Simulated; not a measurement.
**TaN: single-point calculation (part 3 of 3)**

TaN (Fm-3m, 4 atoms in the cell); DFT PBEsol+U+J, spin-orbit coupling, plane waves, PAW, U = 4 eV, J = 0.9 eV on Ta atom 1 d; U = 4 eV, J = 0.9 eV on Ta atom 3 d; cutoff 420 eV, 7×7×7 k-mesh, Gaussian smearing of 0.05 eV. The structure derives from an entry of the Crystallography Open Database. It belongs to a series of runs on one base structure; here: natural orbitals of the symmetric run, filled by rank.

Geometry of the input (Å; fractional positions):
```
0.0000  2.1790  2.1790
2.1790  0.0000  2.1790
4.3580  4.3580  0.0000
Ta 0.5000  0.5000  0.2500
N  0.0000  0.0000  0.0000
Ta 0.5000  0.5000  0.7500
N  -0.0000  0.0000  0.5000
```

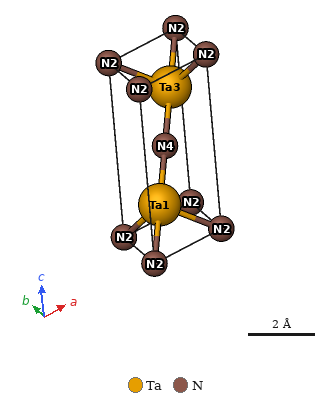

The structure (ball-and-stick view of the reduced cell, seen slightly off an axis; atoms are numbered from 1 in the order of the input).

### Output, continued
```
  k-point 1: bands = ["-47.1547", "-47.1547", "-47.0901", "-47.0901", "-20.1131", "-20.1131", "-19.9103", "-19.9103", "-11.8426", "-11.8426", "-11.1472", "-11.1472", "-11.0909", "-11.0909", "-11.0514", "-11.0514", "3.4077", "3.4077", "6.3084", "6.3084", "11.9927", "11.9927", "14.7369", "14.7369", "14.8879", "14.8879", "17.7538", "17.7538", "18.0228", "18.0228", "18.0511", "18.0511", "20.1518", "20.1518", "20.1582", "20.1582", "20.8040", "20.8040", "23.3458", "23.3458", "23.3461", "23.3461", "23.5071", "23.5071"]
  k-point 2: bands = ["-47.1453", "-47.1453", "-47.1004", "-47.1004", "-20.0814", "-20.0814", "-19.9411", "-19.9411", "-11.7366", "-11.7366", "-11.2173", "-11.2173", "-11.1326", "-11.1326", "-11.0663", "-11.0663", "3.7873", "3.7873", "5.7451", "5.7451", "12.7846", "12.7846", "15.0688", "15.0688", "15.2083", "15.2083", "16.5127", "16.5127", "17.1881", "17.1881", "17.2291", "17.2291", "20.5732", "20.5732", "20.6994", "20.6994", "21.2301", "21.2301", "22.5299", "22.5299", "23.1562", "23.1562", "23.5417", "23.5417"]
  k-point 171: bands = ["-47.0837", "-47.0837", "-47.0653", "-47.0653", "-20.1791", "-20.1791", "-20.1330", "-20.1330", "-11.8609", "-11.8609", "-11.8203", "-11.8203", "-11.4652", "-11.4652", "-11.2250", "-11.2250", "5.0267", "5.0267", "6.3289", "6.3289", "12.1413", "12.1413", "14.7927", "14.7927", "14.9900", "14.9900", "15.2444", "15.2444", "15.8014", "15.8014", "17.0137", "17.0137", "18.6144", "18.6144", "23.2322", "23.2322", "23.7824", "23.7824", "24.7109", "24.7109", "25.2891", "25.2891", "25.7243", "25.7243"]
Occupation matrices written to [file]
--- Löwdin populations: 4 sites ---
  site symbol       q [e]
     0     Ta     12.1872
     1      N      5.7287
     2     Ta     12.1872
     3      N      5.7287
  spilling = 0.004669 (of n_electrons = 36.000000)
--- Occupation matrices: 2 shells (run DFT+U table (all-electron-ortho-atomic); ε = 7.92e-4) ---
  Ta0 d_5D: site group Oh (m-3m); on the run's cell D3d (-3m)
  Ta0 d_5D spinor Tr n = 3.7839  λ = 0.296 0.296 0.297 0.297 0.369 0.369 0.464 0.464 0.466 0.466  [4× z2 0.49 (Eg 0.98) G3/2g(1.00)/E1/2g(0.50) | 2× xz 0.33 (T2g 1.00) E5/2g(1.00)/E1/2g(1.00) | 2× xy 0.33 (T2g 0.98) G3/2g(1.00)/E1/2g(1.00) | 2× xz 0.33 (T2g 0.98) G3/2g(1.00)/E3/2g(1.00)]
  specified occupation → Ta0 d_5D spinor: matrix, ‖Δ‖_F = 1.2348, Tr Δ = -1.6839, displaced = 1.8914, d_λ = 1.2052; orbital distance = 1.4804
  Ta2 d_5D: site group Oh (m-3m); on the run's cell D3d (-3m)
  Ta2 d_5D spinor Tr n = 3.7839  λ = 0.296 0.296 0.297 0.297 0.369 0.369 0.464 0.464 0.466 0.466  [4× z2 0.49 (Eg 0.98) G3/2g(1.00)/E1/2g(0.50) | 2× xz 0.33 (T2g 1.00) E5/2g(1.00)/E1/2g(1.00) | 2× xy 0.33 (T2g 0.98) G3/2g(1.00)/E1/2g(1.00) | 2× xz 0.33 (T2g 0.98) G3/2g(1.00)/E3/2g(1.00)]
  specified occupation → Ta2 d_5D spinor: matrix, ‖Δ‖_F = 1.2348, Tr Δ = -1.6839, displaced = 1.8914, d_λ = 1.2052; orbital distance = 1.4804
  Tr n, λ and their labels are of the run-group-symmetrised matrices; stabiliser: 48 of 48 elements of G0×{1,Θ} (closed), max defect 2.3e-5 at τ = 1.7e-4
```

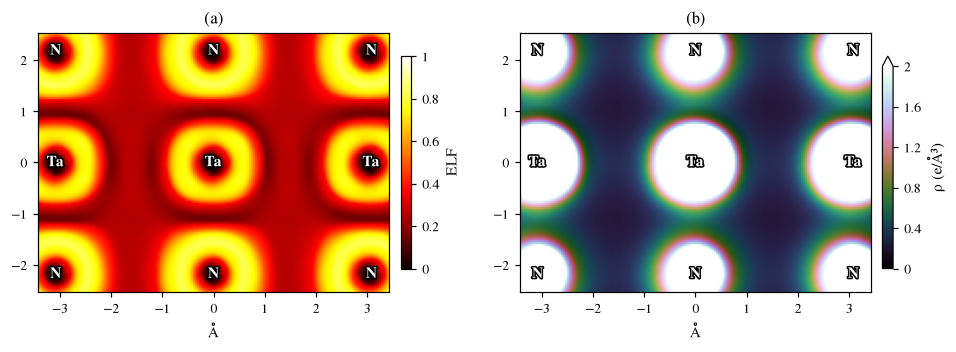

(a) electron localisation function; (b) valence pseudo-density on the (11̄0) plane of the calculation cell. Atoms in the plane: Ta and N. Ta–N (2.18 Å): the density is about 0.56 e/Å³ at the midpoint; the ELF is about 0.15 at the midpoint (no shared pair; the contact is polar). Ta–Ta (3.08 Å): ρ is about 0.24 e/Å³ halfway; the ELF is about 0.20 at the midpoint (no shared electron pair). Away from the nuclei the density in this plane falls to 0.17 e/Å³ at its lowest. The strong features right at Ta lie inside the PAW spheres (semicore, d or f shells) and say nothing about bonding. The fields are those of the smooth PAW valence density.

### Summary

- outcome: converged
- space group (tolerance 0.01 Å): Fm-3m (225)
- electrons treated: 36
- free energy: −20411.1562 eV
- Fermi energy: 22.316 eV
- gap on the k-point mesh: none (metallic)
- net moment of the cell: 0.00 μB
- integrated absolute moment: 0.00 μB
- pressure: 7.61 GPa
- largest force (length of the vector): under 0.001 eV/Å
- wall time: 2.8 min (CPU time 11 min)
- peak memory: 1.3 GiB

The program warns: starting moments were lost or changed; the typed occupations were not kept; the SCF threshold is looser than advised for the printed stress; the occupation matrices lower the symmetry. The cell is under a pressure of 7.6 GPa at this level, so it is not at its volume of zero pressure.

Hardware: 4 threads of Arm Neoverse V1. The host was shared, and the program was a development build.
